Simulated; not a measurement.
# SiO2: one change and its effect

System: SiO2 (P6₄22, 9 atoms in the cell).
Method of the first run: DFT PBE, scalar-relativistic, plane waves, PAW, no spin polarisation.

The structure derives from a Materials Project entry. Text and figures count atoms from 1; the logs count them from 0 in places.

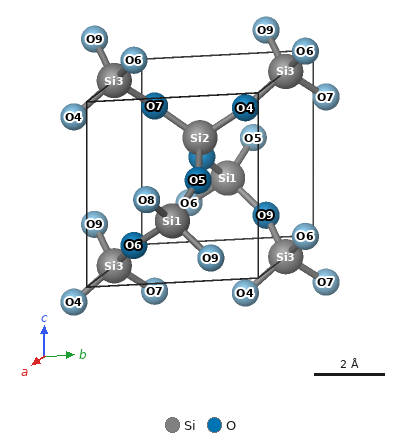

Figure 1. The input geometry (ball-and-stick view of the cell of the calculation, seen slightly off an axis; neighbours outside the cell are drawn fainter; atoms are numbered from 1 in the order of the input).

Input file, the first run:
```yaml
crystal:
  lattice:
    - [5.0605222284, 0.0, 0.0]
    - [-2.5302611142, 4.3825408062, 0.0]
    - [0.0, 0.0, 5.54135331]
  atoms:
    - { symbol: Si, position: [0.0, 0.5, 0.3333333333] }
    - { symbol: Si, position: [0.5, 0.5, 0.6666666667] }
    - { symbol: Si, position: [0.5, 0.0, 0.0] }
    - { symbol: O, position: [0.58278926, 0.79139463, 0.8333333333] }
    - { symbol: O, position: [0.79139463, 0.58278926, 0.5] }
    - { symbol: O, position: [0.79139463, 0.20860537, 0.1666666667] }
    - { symbol: O, position: [0.41721074, 0.20860537, 0.8333333333] }
    - { symbol: O, position: [0.20860537, 0.41721074, 0.5] }
    - { symbol: O, position: [0.20860537, 0.79139463, 0.1666666667] }
basis:
  ecutwfc: 420
kpoints:
  mp_grid: { grid: [6, 6, 4] }
hamiltonian:
  xc: pbe
scf:
  occupations: { method: gaussian, width: 0.02 }
output:
  forces: true
  stress: true
  eigenvalues: true
relax:
  adjacent_minimum: "off"
  f_tol: 0.01
  max_steps: 60
  cell: { stress_tol: 0.05 }
```

Launched with:
```bash
dft run input.yaml --threads 2 --pin off --max-ram 5120MiB --backend cpu --events-out ev --progress --plain --runs-dir out
```

Hardware: 2 threads of Intel Xeon @ 2.50GHz (Skylake/Cascade Lake), 32 GiB of memory available, shared host.

Output, shortened to warnings, some set-up lines, iterations and results (the first run):
```
Basis set: ecut = 420 eV, 2449 PW (Γ), exchange–correlation on 72×72×80 points (8 copies of the dense FFT grid, shifted against one another)
Symmetry: 12 space group operations
k-points: 21 of 144 (time reversal used)
Initial density: superposition of atomic densities (neutral atoms: chi_scale 0, normalization atom), corrected by the library's trained network
[...]
SCF iter   1: F=—  HF=-5322.137043 eV  |F-HF|=—  |Δ(HF+E_count)|=         —  Δρ=1.58e-3  dr2=1.89e-3  ethr=1.77e-3  ⟨swp⟩=7.0  Hψ=3741  notcnv=0  defer=3
SCF iter   2: F=—  HF=-5322.139544 eV  |F-HF|=—  |Δ(HF+E_count)|=   2.50e-3  Δρ=5.80e-4  dr2=1.78e-4  ethr=3.95e-6  ⟨swp⟩=3.0  Hψ=1711  notcnv=0  defer=44
SCF iter   3: F=—  HF=-5322.139953 eV  |F-HF|=—  |Δ(HF+E_count)|=   4.09e-4  Δρ=2.15e-4  dr2=3.33e-5  ethr=3.71e-7  ⟨swp⟩=3.0  Hψ=1227  notcnv=0  defer=44
SCF iter   4: F=—  HF=-5322.139970 eV  |F-HF|=—  |Δ(HF+E_count)|=   1.67e-5  Δρ=3.85e-5  dr2=1.52e-6  ethr=6.94e-8  ⟨swp⟩=2.0  Hψ=1087  notcnv=0  defer=44
SCF iter   5: F=—  HF=-5322.139971 eV  |F-HF|=—  |Δ(HF+E_count)|=   1.49e-6  Δρ=9.89e-6  dr2=1.38e-7  ethr=3.16e-9  ⟨swp⟩=3.0  Hψ=1351  notcnv=0  defer=44
[... 38 lines ...]
SCF iter   2: F=—  HF=-5322.192430 eV  |F-HF|=—  |Δ(HF+E_count)|=   6.77e-5  Δρ=5.11e-6  dr2=2.22e-8  ethr=1.19e-10  ⟨swp⟩=3.0  Hψ=1456  notcnv=0
SCF iter   3: F=—  HF=-5322.192430 eV  |F-HF|=—  |Δ(HF+E_count)|=   3.48e-8  Δρ=9.75e-7  dr2=1.42e-9  ethr=4.63e-11  ⟨swp⟩=2.9  Hψ=1322  notcnv=0
SCF iter   4: F=-5322.192430 eV  HF=-5322.192430 eV  |F-HF|=3.27e-10  |Δ(HF+E_count)|=   2.87e-9  Δρ=2.80e-7  dr2=6.81e-11  ethr=1.00e-12  ⟨swp⟩=3.9  Hψ=3159  notcnv=0
SCF 7 converged in 4 iterations: F = -5322.192430 eV  dr2 = 6.81e-11
relax step   7: F+E_penalty+E_count = -5322.19243024 eV  Δ(F+E_penalty+E_count) = -4.491e-4 eV  max|allowed force component| = 1.323e-4 eV/Å  Δτ_max = 0.0000 Å  P = +0.011 …
basis re-selected at this cell: Δ(F+E_penalty+E_count) = -4.491e-4 eV, ΔP = +0.004 GPa vs the last step (what re-selecting the basis moved, of the pressure what is left beyond the Pulay correction that the steps carried, after the strain that the cell walked since its last selection, with what the …
SCF converged after 4 iterations
Free energy (F): -5322.192430 eV
Harris-Foulkes:  -5322.192430 eV  (|F-HF|=3.27e-10)
Internal energy: -5322.192430 eV  (E = F + TS)
E sigma→0 (E₀):  -5322.192430 eV
Fermi energy:    4.414890 eV
--- Per-component energies (eV) ---
  E_band       = -250.257801
  E_kinetic    = 1204.576862
  E_local      = -3194.433960  (includes V_loc(G=0)·N_el)
  E_nonlocal   = 359.423987
  E_hartree    = 1159.703037
  E_xc         = -611.455131
  E_vxc        = -709.556933  (∫ρ·V_xc dr)
  E_paw        = -2493.639057  (= ΣΔE_a)
  E_vpaw       = -229.689451  (= ΣTr[D̂ρ^β])
  E_aug_tail   = 0.015600  (compensation charges beyond the density's cutoff)
  E_ewald      = -1746.383768
  E_smearing   = -0.000000  (= −TS)
  E_closure    = -0.000000  (closes the sum)
  Σ components = -5322.192430   (vs F -5322.192430, Δ=0.00e0)
--- Forces (eV/Å), atoms counted from 1 ---
  atom   1  Si     0.00000000    -0.00000000    -0.00000000
  atom   2  Si    -0.00000000     0.00000000     0.00000000
  atom   3  Si     0.00000000     0.00000000    -0.00000000
  atom   4  O     -0.00011456    -0.00006614     0.00000000
  atom   5  O     -0.00000000    -0.00013228    -0.00000000
  atom   6  O     -0.00011456     0.00006614     0.00000000
  atom   7  O      0.00011456     0.00006614    -0.00000000
  atom   8  O      0.00000000     0.00013228     0.00000000
  atom   9  O      0.00011456    -0.00006614    -0.00000000
  max |Σ_I F_I| component: 1.85e-17 eV/Å
--- Stress (GPa, compression-positive) ---
        0.010626      -0.000000       0.000000
        0.000000       0.010626      -0.000000
        0.000000       0.000000       0.010612
  P = ⅓ Tr σ = 0.0106 GPa (0.106 kbar)
--- Relaxed structure (5 steps of the walk, 5 accepted, 2 SCFs on fresh bases) ---
  F+E_penalty+E_count = -5322.19243024 eV   max|allowed force component| = 1.323e-4 eV/Å   (the final SCF, on the basis selected at the relaxed cell)
  cell:  # Å, volume = 126.0703 Å³
    - [5.105376687672169, -1.3068693760957027e-34, 1.6335867201196283e-35]
[...]
```

For the second run the input was changed thus:
```diff
-  mp_grid: { grid: [6, 6, 4] }
+  mp_grid: { grid: [1, 1, 1] }
```

What does this change do to the results?

The free energy of the second run is 88.3 meV per atom higher, which measures how much it depends on this numerical setting. The gap on the mesh goes from 5.55 to 5.67 eV. The volume per atom goes from 14.01 to 13.60 Å³. The SCF takes 40 iterations over all geometry steps against 34. The irreducible k-points go from 21 to 1. On the same kind of shared host the second run took about 0.17 times as long.

Output, shortened to warnings, some set-up lines, iterations and results (the second run):
```
Basis set: ecut = 420 eV, 2449 PW (Γ), exchange–correlation on 72×72×80 points (8 copies of the dense FFT grid, shifted against one another)
Symmetry: 12 space group operations
k-points: 1
Initial density: superposition of atomic densities (neutral atoms: chi_scale 0, normalization atom), corrected by the library's trained network
[...]
SCF iter   1: F=—  HF=-5321.193543 eV  |F-HF|=—  |Δ(HF+E_count)|=         —  Δρ=7.07e-3  dr2=3.05e-2  ethr=1.77e-3  ⟨swp⟩=8.0  Hψ=171  notcnv=0
SCF iter   2: F=—  HF=-5321.189570 eV  |F-HF|=—  |Δ(HF+E_count)|=   3.97e-3  Δρ=3.48e-3  dr2=6.47e-3  ethr=6.36e-5  ⟨swp⟩=2.0  Hψ=64  notcnv=0  defer=2
SCF iter   3: F=—  HF=-5321.188885 eV  |F-HF|=—  |Δ(HF+E_count)|=   6.84e-4  Δρ=1.03e-3  dr2=1.02e-3  ethr=1.35e-5  ⟨swp⟩=2.0  Hψ=56  notcnv=0  defer=2
SCF iter   4: F=—  HF=-5321.188782 eV  |F-HF|=—  |Δ(HF+E_count)|=   1.04e-4  Δρ=2.12e-4  dr2=7.23e-5  ethr=2.12e-6  ⟨swp⟩=2.0  Hψ=49  notcnv=0  defer=2
SCF iter   5: F=—  HF=-5321.188746 eV  |F-HF|=—  |Δ(HF+E_count)|=   3.60e-5  Δρ=4.61e-5  dr2=3.62e-6  ethr=1.51e-7  ⟨swp⟩=3.0  Hψ=58  notcnv=0  defer=2
[... 46 lines ...]
SCF iter   2: F=—  HF=-5321.397999 eV  |F-HF|=—  |Δ(HF+E_count)|=   6.27e-5  Δρ=2.59e-6  dr2=5.09e-9  ethr=2.33e-11  ⟨swp⟩=4.0  Hψ=75  notcnv=0
SCF iter   3: F=—  HF=-5321.397999 eV  |F-HF|=—  |Δ(HF+E_count)|=   3.70e-9  Δρ=1.30e-6  dr2=1.30e-9  ethr=1.06e-11  ⟨swp⟩=3.0  Hψ=54  notcnv=0
SCF iter   4: F=-5321.397999 eV  HF=-5321.397999 eV  |F-HF|=9.82e-11  |Δ(HF+E_count)|=   2.06e-9  Δρ=3.89e-7  dr2=7.57e-11  ethr=1.00e-12  ⟨swp⟩=5.0  Hψ=157  notcnv=0
SCF 8 converged in 4 iterations: F = -5321.397999 eV  dr2 = 7.57e-11
relax step   8: F+E_penalty+E_count = -5321.39799945 eV  Δ(F+E_penalty+E_count) = -1.880e-9 eV  max|allowed force component| = 1.304e-4 eV/Å  Δτ_max = 0.0000 Å  P = +0.002 …
basis re-selected at this cell: Δ(F+E_penalty+E_count) = -1.880e-9 eV, ΔP = -0.000 GPa vs the last step (what re-selecting the basis moved, of the pressure what is left beyond the Pulay correction that the steps carried, after the strain that the cell walked since its last selection, with what the …
SCF converged after 4 iterations
Free energy (F): -5321.397999 eV
Harris-Foulkes:  -5321.397999 eV  (|F-HF|=9.82e-11)
Internal energy: -5321.397999 eV  (E = F + TS)
E sigma→0 (E₀):  -5321.397999 eV
Fermi energy:    4.582477 eV
--- Per-component energies (eV) ---
  E_band       = -234.875694
  E_kinetic    = 1205.489246
  E_local      = -3105.481742  (includes V_loc(G=0)·N_el)
  E_nonlocal   = 359.426104
  E_hartree    = 1122.442774
  E_xc         = -611.253016
  E_vxc        = -709.333401  (∫ρ·V_xc dr)
  E_paw        = -2493.830207  (= ΣΔE_a)
  E_vpaw       = -229.876653  (= ΣTr[D̂ρ^β])
  E_aug_tail   = 0.015531  (compensation charges beyond the density's cutoff)
  E_ewald      = -1798.206689
  E_smearing   = -0.000000  (= −TS)
  E_closure    = 0.000000  (closes the sum)
  Σ components = -5321.397999   (vs F -5321.397999, Δ=0.00e0)
--- Forces (eV/Å), atoms counted from 1 ---
  atom   1  Si     0.00000000    -0.00000000    -0.00000000
  atom   2  Si     0.00000000     0.00000000     0.00000000
  atom   3  Si    -0.00000000     0.00000000    -0.00000000
  atom   4  O      0.00011296     0.00006521     0.00000000
  atom   5  O     -0.00000000     0.00013043     0.00000000
  atom   6  O      0.00011296    -0.00006521    -0.00000000
  atom   7  O     -0.00011296    -0.00006521    -0.00000000
  atom   8  O     -0.00000000    -0.00013043    -0.00000000
  atom   9  O     -0.00011296     0.00006521     0.00000000
  max |Σ_I F_I| component: 2.71e-20 eV/Å
--- Stress (GPa, compression-positive) ---
        0.004544       0.000000       0.000000
        0.000000       0.004544       0.000000
        0.000000       0.000000      -0.003152
  P = ⅓ Tr σ = 0.0020 GPa (0.020 kbar)
--- Relaxed structure (6 steps of the walk, 6 accepted, 2 SCFs on fresh bases) ---
  F+E_penalty+E_count = -5321.39799945 eV   max|allowed force component| = 1.304e-4 eV/Å   (the final SCF, on the basis selected at the relaxed cell)
  cell:  # Å, volume = 122.4049 Å³
    - [5.079928955650641, 0.0, 2.6137387521914053e-34]
[...]
```

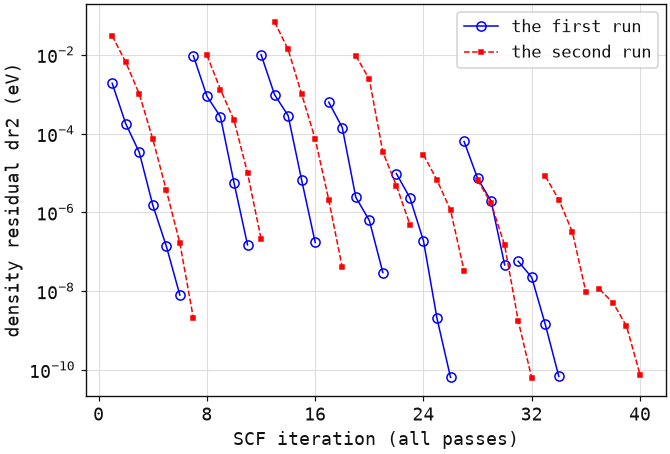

Figure 2. Convergence of the two runs: density residual dr2 against the SCF iteration. A break in a curve parts two SCF passes. The first run takes 34 iterations in all, and the second run takes 40.

The two runs side by side:

| quantity | the first run | the second run |
| --- | --- | --- |
| outcome | converged | converged |
| free energy per atom (eV) | −591.3547 | −591.2664 |
| gap on the mesh (eV) | 5.55 | 5.67 |
| pressure (GPa) | 0.01 | 0.00 |
| volume per atom (Å³) | 14.01 | 13.60 |
| largest force (eV/Å) | 0.000 | 0.000 |
| SCF iterations | 34 | 40 |
| irreducible k-points | 21 | 1 |
| wall time (shared host) | 28 s | 4.7 s |

For the second run: The k-point mesh may be coarse for a cell of this size, so the results may not be converged.
